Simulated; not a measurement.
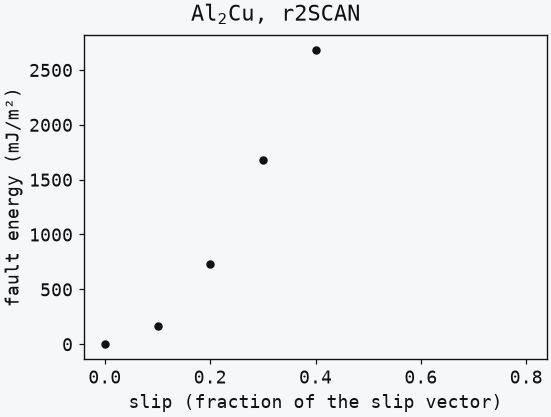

The plot gives the computed fault energy against slip for Al₂Cu, space group Fm-3m (No. 225).

Structure:
```xyz
9
Lattice="-2.0274 2.0274 -2.8670 -2.0274 -2.0274 2.8670 0.0000 8.1094 5.7340" Properties=species:S:1:pos:R:3 pbc="T T T"
Al    0.0000    7.4335    5.2560
Al   -2.0274    1.3514    2.3891
Al   -2.0274    5.4062    2.3891
Al   -2.0274    5.4062    5.2560
Al   -2.0274    1.3514   -0.4779
Al    0.0000    3.3788    2.3891
Cu   -2.0274    7.4335    3.8226
Cu    0.0000    1.3514    0.9556
Cu   -2.0274    3.3788    3.8226
```

How it was computed, with an electronic-structure code: rigid slide of a crystal across a plane by tilting cell vector c, one fault a cell, unrelaxed, by plane-wave density functional theory with PAW datasets, free energies less that of the undisturbed cell; scalar-relativistic. Level: r2SCAN, no spin polarisation.

- wave cutoff: 500 eV
- k mesh: 13×13×5
- occupations: Gaussian
- smearing width: 0.15 eV
- k shift: (0, 0, 0) (mesh steps)
- start: relaxed
- height of the cut: 0 (fraction of cell vector c)
- slip vector: (1, 0) (multiples of cell vectors a and b)

The points at slip 0.6 and 0.8 are left out of the plot. What values does the calculation give there?

| slip (fraction of the slip vector) | fault energy (mJ/m²) |
| --- | --- |
| 0.6 | 2682.7 |
| 0.8 | 731.7 |

Run times: 7 of the runs behind this (r2SCAN single point; inputs of 9 atoms) needed 61 to 99 s of wall time each (median 86 s), on 2 threads of virtual AMD Turin (Zen 5). Launch command: `dft run input.yaml --threads 2 --pin off --max-ram 5120MiB --backend cpu --events-out ev --progress --plain --runs-dir out`. The hosts were shared, so the times are rough. The program was a development build.
